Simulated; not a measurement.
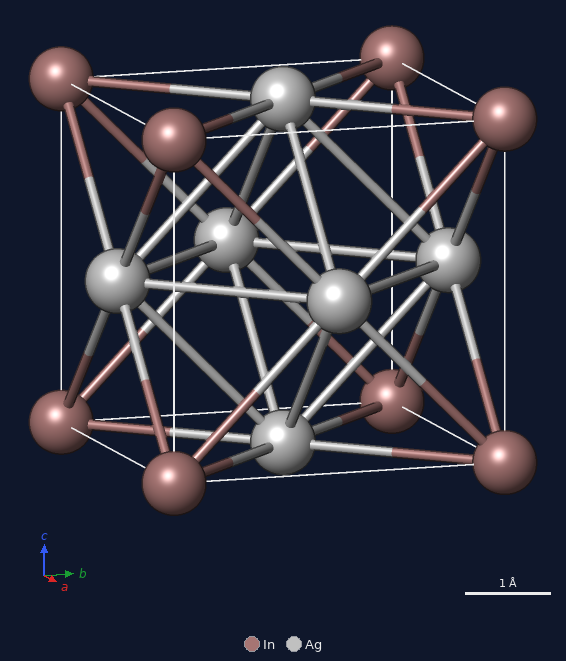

Lattice vibrations of a crystal of InAg3, space group Pm-3m (No. 221), at the zone centre. Style: ball-and-stick. Shown: the cell of the calculation, slightly off an axis.

The calculation used DFT PBEsol, scalar-relativistic, plane waves, PAW. Set-up: plane-wave cutoff 420 eV; k-point mesh 10 × 10 × 10; occupations fermi dirac; smearing width 0.15 eV; no spin polarisation.

The frequencies depend somewhat on the k-mesh and the smearing.

Q: List the optical modes.

A: The calculation's cell holds 4 atoms, so there are 9 optical modes, in 3 levels. The optical modes span T₂u + 2T₁u. No level is unstable.

| level | symmetry | frequency (cm⁻¹) | activity |
| --- | --- | --- | --- |
| 1 | T₂u | 97 | silent |
| 2 | T₁u | 103 | infrared-active |
| 3 | T₁u | 157 | infrared-active |

The crystal is a metal, so free carriers screen the infrared response.

The modes drawn as arrows (one member of each degenerate set):

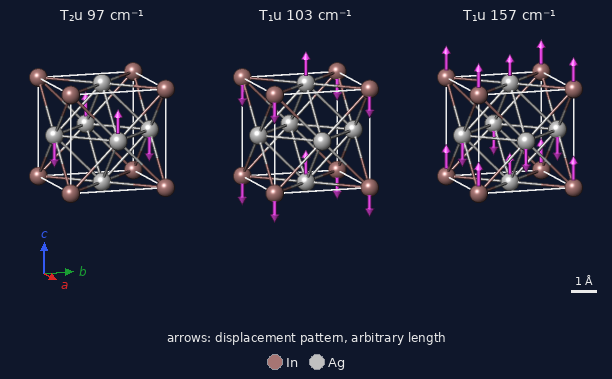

A run of the PBEsol phonon calculation behind this needed 4.7 min of wall time on one thread of Arm Neoverse V1, with a peak memory of 2 GiB. Launch command: `dft run input.yaml --threads 1 --pin off --max-ram 3072MiB --backend cpu --events-out ev --progress --plain --runs-dir out`. The host was shared, so the time is rough. The program was a development build.
